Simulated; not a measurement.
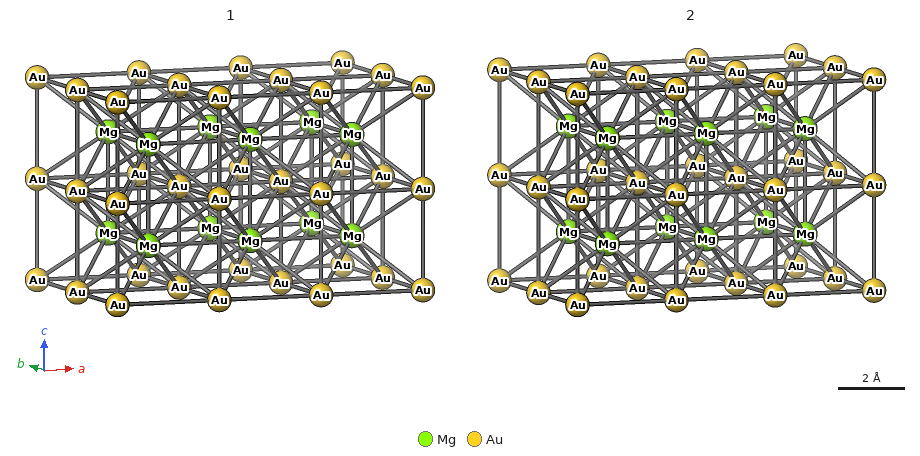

Two geometries of crystalline MgAu (set up in Pm-3m): one is the relaxed structure, the other was perturbed away from it. A ball-and-stick model of the cell of the calculation, repeated 3 × 2 × 2 with one cell outlined, seen slightly off an axis.

All numbers below come from an electronic-structure code, DFT PBEsol, scalar-relativistic, plane waves, PAW. Settings: plane-wave cutoff 420 eV; k-point mesh 14 × 14 × 14; occupations gaussian; smearing width 0.1 eV; no spin polarisation.

Which is the distorted one, and what does the distortion cost?

Answer. Structure 1 is the perturbed one. Biaxial strain in the a–b plane, +3.0 %, is applied. The c axis and the atoms are relaxed. The energy rises by 8.7 meV per atom. The pressure goes from 0.0 to −1.6 GPa. The principal stresses (compression positive) are 0.0 GPa along c and −2.4 GPa across it. It is metallic before and after. Cell: a = b 3.258 → 3.356 Å (+3.0 %), c 3.258 → 3.128 Å (−4.0 %). Volume +1.8 %. The atoms keep their places relative to the cell (all moves are under 0.005 Å). Among the bonded contacts that change: Mg–Mg 3.258 → 3.128 to 3.356 Å, Au–Au 3.258 → 3.128 to 3.356 Å, Au–Mg 2.821 → 2.842 Å. The space group (tolerance 0.01 Å) goes from Pm-3m (No. 221) to P4/mmm (No. 123).

Wall times with 2 atoms in the input, where recorded: PBEsol single point, 5 s; PBEsol cell relaxation, 42 s. They ran on one thread (processor not recorded). The times give a sense of scale, and aren't a controlled comparison. The program was a development build.
